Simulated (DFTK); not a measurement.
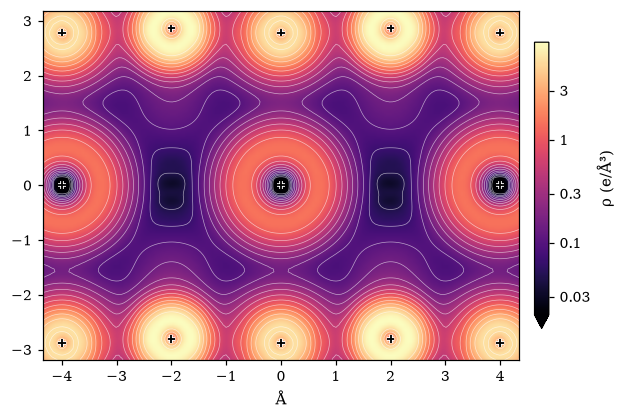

The valence charge density (pseudo) on a plane through atoms (crosses mark nuclei in the plane).

Level of theory: Kohn-Sham DFT of a periodic cell, PBE, dojo.nc.sr.PBE.v0_4_1.standard.upf (DFTK).

Candidates:
A. TaN, a = 4.42 Å, b = 4.42 Å, c = 4.42 Å, α = 90.00°, β = 90.00°, γ = 90.00°. Space group Fm-3m; a cell that goes back to a database of computed crystals (as listed there, or changed since), not necessarily the ambient phase.
B. Ca, a = 4.41 Å, b = 4.41 Å, c = 4.39 Å, α = 90.00°, β = 90.00°, γ = 90.00°. Space group I4/mmm; a cell that goes back to a database of computed crystals (as listed there, or changed since), not necessarily the ambient phase.
C. BaTiO3, a = 4.00 Å, b = 4.00 Å, c = 4.02 Å, α = 90.00°, β = 90.00°, γ = 90.00°. Space group P4mm; not relaxed (largest force 0.3 eV/Å); computed pressure about 3 GPa in this cell.

### Which candidate gave the map?

Candidate C: BaTiO3 on the (101) plane of the conventional cell, which holds Ba, Ti and O. Ba–O (2.79 Å): the density is about 0.21 e/Å³ at the midpoint. Ti–O (2.00 Å): the density is about 0.58 e/Å³ at the midpoint.

Cost: 3 timed runs behind this (PBE single point) needed 1.7 to 13 min of wall time each, on one thread of AMD EPYC 9R14 (Zen 4) or Intel Xeon Platinum 8488C (Sapphire Rapids). Launch command: `julia --threads=1 run.jl`. The hosts were shared, so the times are rough.
